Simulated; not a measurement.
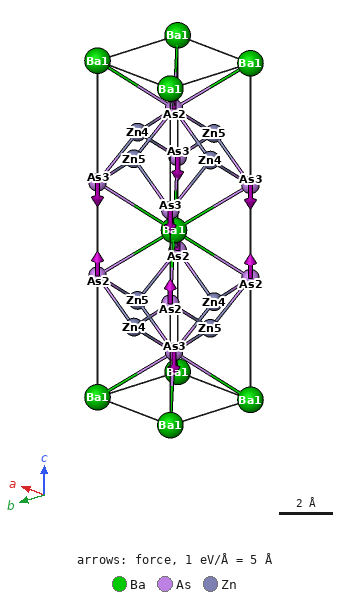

Starting geometry of solid BaZn2As2 (set up in I4/mmm) with the computed forces as purple arrows. A ball-and-stick model of the conventional cell (2 times the calculation's cell), seen from a free direction. Lengths and directions refer to the drawn axes.

The run lets cell and atoms move.

Method: Kohn-Sham DFT of a periodic cell, PBEsol, built-in PAW.

Input
```yaml
crystal:
  lattice:
    - [-2.0537858606, 2.0537858606, 6.8109733398]
    - [2.0537858606, -2.0537858606, 6.8109733398]
    - [2.0537858606, 2.0537858606, -6.8109733398]
  atoms:
    - { symbol: Ba, position: [0.0, 0.0, 0.0] }
    - { symbol: As, position: [0.36138912, 0.36138912, 0.0] }
    - { symbol: As, position: [0.63861088, 0.63861088, 0.0] }
    - { symbol: Zn, position: [0.25, 0.75, 0.5] }
    - { symbol: Zn, position: [0.75, 0.25, 0.5] }
hamiltonian:
  xc: pbesol
  pseudopotentials: { kind: paw }
kpoints:
  mp_grid: { grid: [9, 9, 9] }
scf:
  occupations: { method: fermi_dirac, width: 0.05 }
output:
  forces: true
  stress: true
  eigenvalues: true
relax:
  f_tol: 0.01
  max_steps: 40
  cell: { stress_tol: 0.05 }
```

Run as
```bash
dft run input.yaml --threads 2 --pin off --max-ram 5632MiB --backend cpu --events-out ev --progress --plain --runs-dir out
```

Is this structure relaxed? If not, where do the atoms go?

It isn't relaxed: the largest force vector, on As atoms, is 0.21 eV/Å. The atoms end up moving mostly along the starting forces (cosine between the two patterns 1.00). The largest moves relative to the cell, 0.048 Å, are those of As2 and As3. As3 goes along −c. Zn and Ba stay in place. The volume changes by −3.7 %, with a = b 4.108 → 4.077 Å (−0.7 %), c 13.622 → 13.315 Å (−2.2 %). Some distances before and after: Ba1–As2 3.464 → 3.397 Å. The space group stays I4/mmm (No. 139). Over 3 accepted moves (4 points after the start) the energy falls by 6.6 meV per atom. Largest force component: 0.21 eV/Å at the start, 0.0029 eV/Å at the end. The pressure goes from −1.53 to −0.02 GPa. At 1 point the geometry stayed and the basis and grid were re-selected for the new cell (energy shift of 0.2 meV per atom at most each time).

Cost: the PBEsol cell relaxation behind this (5 atoms in its input) took 68 s of wall time on 2 threads of Arm Neoverse V1, with a peak memory of 0.6 GiB. The host was shared, and the program was a development build.
